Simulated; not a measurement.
# Calculations on Sr

**1. Relaxation**

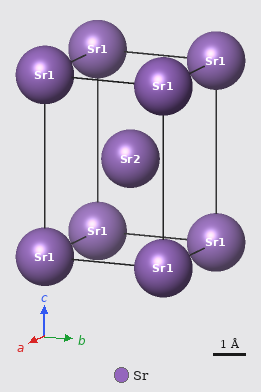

Starting structure of crystalline Sr (set up in I4/mmm). A spheres-only model of the cell of the calculation, seen slightly off an axis.

Case: biaxial strain in the a-b plane of -1.0 %; c and atoms relaxed.

These are results of an electronic-structure code, DFT PBEsol, scalar-relativistic, plane waves, PAW, not measurements.

Input file:
```yaml
crystal:
  lattice:
    - [2.9283402051, 2.9283402051, 0.0]
    - [-2.9283402051, 2.9283402051, 0.0]
    - [0.0, 0.0, 5.951333831]
  atoms:
    - { symbol: Sr, position: [0.0, 0.0, 0.0] }
    - { symbol: Sr, position: [0.5, 0.5, 0.5] }
basis:
  ecutwfc: 420
kpoints:
  mp_grid: { grid: [12, 12, 10] }
hamiltonian:
  xc: pbesol
scf:
  occupations: { method: gaussian, width: 0.1 }
output:
  forces: true
  stress: true
  eigenvalues: true
relax:
  adjacent_minimum: "off"
  f_tol: 0.008
  max_steps: 40
  cell: { stress_tol: 0.015, fix: [a, b, gamma] }
```

Run as
```bash
dft run input.yaml --threads 1 --pin off --max-ram 2560MiB --backend cpu --events-out ev --progress --plain --runs-dir out
```

**Predict the outcome.**

After 2 accepted moves (3 points after the start) the energy has fallen by 0.2 meV per atom. All forces vanish by symmetry, so only the cell relaxes. The pressure goes from 0.21 to 0.11 GPa. The SCF was repeated once at an unchanged geometry on a basis and grid sized afresh for the cell, which shifted the energy by less than 0.05 meV per atom at most. The atoms keep their places relative to the cell (all moves are under 0.005 Å). The drawn cell changes as follows: a = b unchanged at 4.141 Å, c 5.951 → 5.997 Å (+0.8 %); the volume changes by +0.8 %. Some distances before and after: Sr1–Sr2 4.175 → 4.191 Å. The space group stays I4/mmm (No. 139). Cost: 38 s on 1 thread of Intel(R) Xeon(R) Platinum 8488C (Sapphire Rapids), with other jobs on the host, peak memory 0.57 GiB.

History of the run:

```tsv
step	E − E(0), meV/atom	pressure, GPa	volume, Å³/atom	note
0	0.00	0.21	51.034	
1	-0.07	0.18	51.126	
2	-0.16	0.11	51.428	
3	-0.16	0.11	51.428	same geometry, new basis
```

**2. Relaxation**

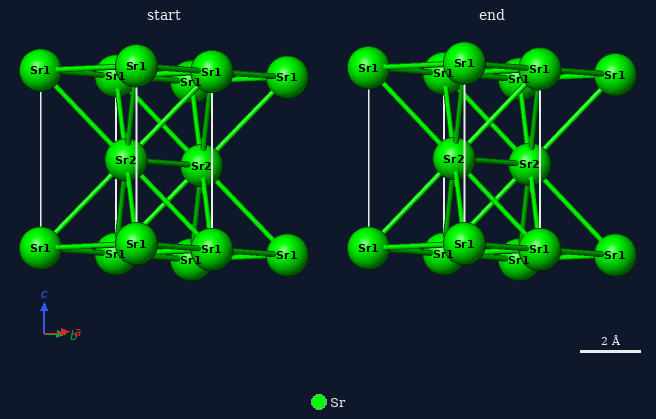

The structure of crystalline Sr (set up in I4/mmm) before (left) and after (right) a relaxation, at one scale.

Style: ball-and-stick. Shown: the cell of the calculation, repeated 1 × 2 × 1 with one cell outlined, from a free direction.

Case: biaxial strain in the a-b plane of -2.0 %; c and atoms relaxed.

Method: DFT PBEsol, scalar-relativistic, plane waves, PAW. Settings: plane-wave cutoff 420 eV; k-point mesh 12 × 12 × 10; occupations gaussian; smearing width 0.1 eV; no spin polarisation; cell relaxed at fixed a, b, gamma; force threshold 0.008 eV/Å; at most 40 steps.

### Describe what moved and what it gained.

Over 2 accepted moves (3 points after the start) the energy falls by 0.6 meV per atom. All forces vanish by symmetry, so only the cell relaxes. The pressure goes from 0.40 to 0.20 GPa. At 1 point the geometry stayed and the basis and grid were re-selected for the new cell (energy shift of less than 0.05 meV per atom at most each time). No atom moves by more than 0.005 Å relative to the cell. The drawn cell changes as follows: a = b unchanged at 4.099 Å, c 5.987 → 6.073 Å (+1.4 %); the volume changes by +1.4 %. Some distances before and after: Sr1–Sr2 4.167 → 4.198 Å. The space group stays I4/mmm (No. 139). The run took 38 s on 1 thread of Intel(R) Xeon(R) Platinum 8488C (Sapphire Rapids) (shared host), peak memory 0.57 GiB.

**3. Series**

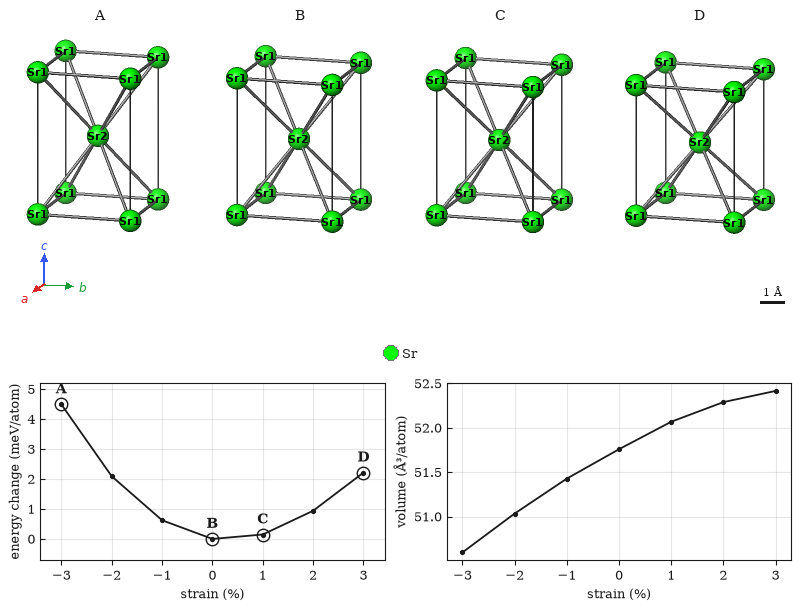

Members of a series of calculations on solid Sr (set up in Fm-3m), marked on the first curve. Style: ball-and-stick. Shown: the cell of the calculation, slightly off an axis.

These are results of an electronic-structure code, DFT PBEsol, scalar-relativistic, plane waves, PAW, not measurements. Set-up: plane-wave cutoff 420 eV; k-point mesh 12 × 12 × 10; occupations gaussian; smearing width 0.1 eV; no spin polarisation.

Q: Describe the series.

A: Biaxial strain in the a–b plane, c and atoms relaxed. A (strain −3.0 %): energy change 4.5 meV/atom, volume 50.60 Å³ per atom. B (strain 0.0 %): energy change 0.0 meV/atom, volume 51.76 Å³ per atom. C (strain 1.0 %): energy change 0.1 meV/atom, volume 52.07 Å³ per atom. D (strain 3.0 %): energy change 2.2 meV/atom, volume 52.42 Å³ per atom. The rest compares A with D. The volume changes by +3.6 %, with a = b 4.058 → 4.309 Å (+6.2 %), c 6.146 → 5.647 Å (−8.1 %). Some distances before and after: Sr–Sr 4.058 → 4.309 Å, Sr–Sr 4.204 → 4.154 Å.
